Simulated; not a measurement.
# Sr2TiO4: the cost of one run

Program: an electronic-structure code. Level of theory: DFT PBE, scalar-relativistic, plane waves, PAW. These are calculated values, not measurements.

**1. Starting point**

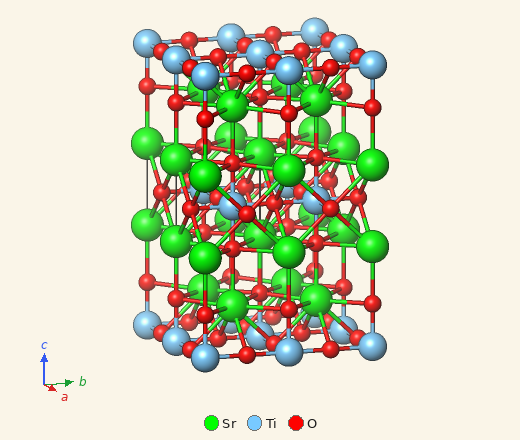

The starting structure, seen slightly off an axis (strontium green, titanium blue, oxygen red). 2×2×1 cells are drawn. Atoms on the faces are drawn again on the opposite ones. The cell drawn here is the conventional one.

Structure file:

```xyz
7
Lattice="-1.9420 1.9420 6.3000 1.9420 -1.9420 6.3000 1.9420 1.9420 -6.3000" Properties=species:S:1:pos:R:3 pbc="T T T"
Sr    0.0000    0.0000    4.4730
Sr    0.0000    0.0000    8.1270
Ti    0.0000    0.0000    0.0000
O     0.0000    1.9420    0.0000
O     1.9420    0.0000    0.0000
O     0.0000    0.0000    1.9152
O     0.0000    0.0000   10.6848
```

The structure comes from the Crystallography Open Database.

(A quick probe on a coarse mesh, which set the mesh and smearing, is not shown.)

**3. Coarse relaxation**

input.yaml reads:

```yaml
crystal:
  lattice:
    - [-1.942, 1.942, 6.3]
    - [1.942, -1.942, 6.3]
    - [1.942, 1.942, -6.3]
  atoms:
    - { symbol: Sr, position: [0.355, 0.355, 0.0] }
    - { symbol: Sr, position: [0.645, 0.645, 0.0] }
    - { symbol: Ti, position: [0.0, 0.0, 0.0] }
    - { symbol: O, position: [0.5, 0.0, 0.5] }
    - { symbol: O, position: [0.0, 0.5, 0.5] }
    - { symbol: O, position: [0.152, 0.152, 0.0] }
    - { symbol: O, position: [0.848, 0.848, 0.0] }
basis:
  ecutwfc: 420
kpoints:
  mp_grid: { grid: [8, 8, 8] }
hamiltonian:
  xc: pbe
scf:
  occupations: { method: gaussian, width: 0.1 }
output:
  forces: true
  stress: true
  eigenvalues: true
relax:
  adjacent_minimum: "off"
  f_tol: 0.05
  max_steps: 80
  cell: { stress_tol: 0.5 }
```

What time and memory should one allow on 1 thread of an Arm CPU, shared host?

About 2.5 min, with a peak of 0.45 GiB.
